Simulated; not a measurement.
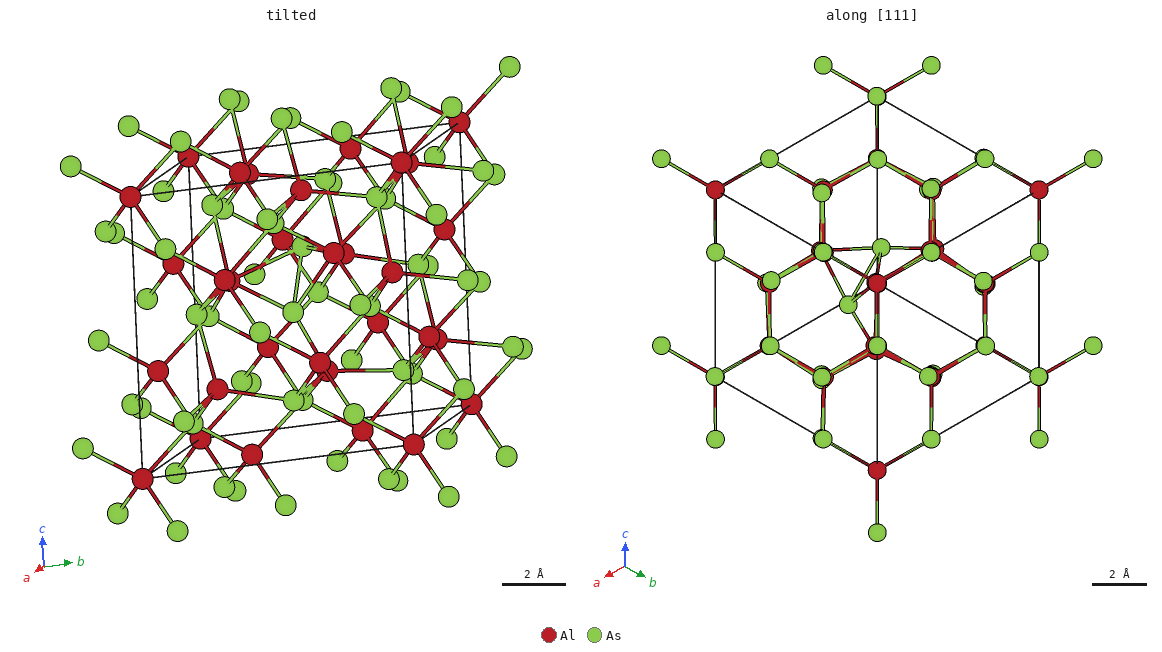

This ball-and-stick model is shown slightly off an axis and along [111]. Lines trace the edges of the simulation cell. Some atoms of the next cells are drawn as well. Cell: a = 9.649 Å, b = 9.649 Å, c = 9.649 Å, α = 77.85°, β = 77.85°, γ = 77.85°.

The formula is Al₁₈As₁₉. It has 37 atoms to the cell (18 Al, 19 As). The bonds build a three-dimensional framework.

The model was built from a structure listed in the Materials Project, repeated into a supercell with a point defect put in. The atoms were relaxed in a fixed cell with DFT PBE, scalar-relativistic, plane waves, PAW.

The PBE relaxation behind this took 15 min (wall time) on 4 threads of Intel Xeon Platinum 8259CL (Skylake/Cascade Lake). Shared host; development build.
